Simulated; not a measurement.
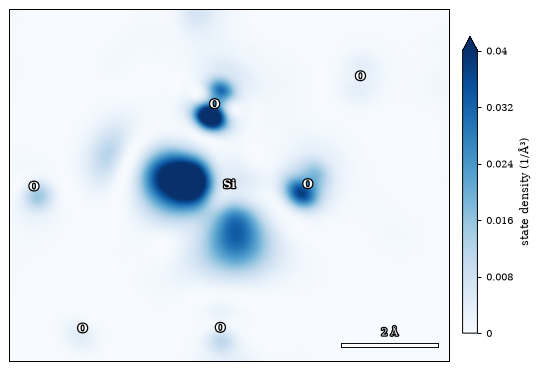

Figure 1: Interstitial Si in ZrO2 (48-site supercell, relaxed). Density of the Kohn–Sham states between −0.43 and −0.11 eV from the Fermi level (set midway between the highest filled and lowest empty level), scaled to one electron: a map on a plane through the defect site (centre) and two of its neighbours; periodic copies of the defect may show near the edges.

Host space group Pca2_1; k mesh 2×2×2, Gaussian smearing of 0.05 eV; spin-polarised. The whole host distorts in the relaxation (its database cell isn't a minimum at this level), so more than the defect changes. The Si atom has relaxed 1.2 Å away from where it was put; distances are from its end position. Periodic copies of the defect are only 8.9 Å apart, so its states may overlap. The defect started at one place with small seeded moments; other sites and spin states weren't tried.

Computed with DFT PBE, scalar-relativistic, plane waves, PAW.

The plotted fields are those of the smooth pseudo-waves, so they aren't physical inside the PAW spheres.

> Is this a localised defect state, and where does it sit?

The summed density of these states is localised: about 70 % of it stands above the even share that like atoms far from the site hold, and about 25 % lies on the four atoms within 1.9 Å of the site, out of 49. The largest shares are on the Si atom at the site (15 %), two Zr atoms 2.7 Å from the site (25 % together) and one Zr atom 2.8 Å from the site (10 %).
- Shares are sums over atomic cells sized by the Bader volumes.
- Projected on a minimal set of atomic orbitals, a measure other than the cells, its character is Zr 4d (65 %), O 2p (20 %) and Si 3p (15 %).
- The window holds 2 spin-orbitals, filled, all of one spin.
- The perfect supercell's gap on this k mesh is 3.9 eV (semilocal functionals narrow gaps, and a coarse mesh can miss the band edges).

Run times: 2.7 min (state densities), 12 s (perfect supercell) and 4 min (neutral defect), on 4 threads of Intel(R) Xeon(R) Platinum 8488C (Sapphire Rapids), with other jobs on the host.
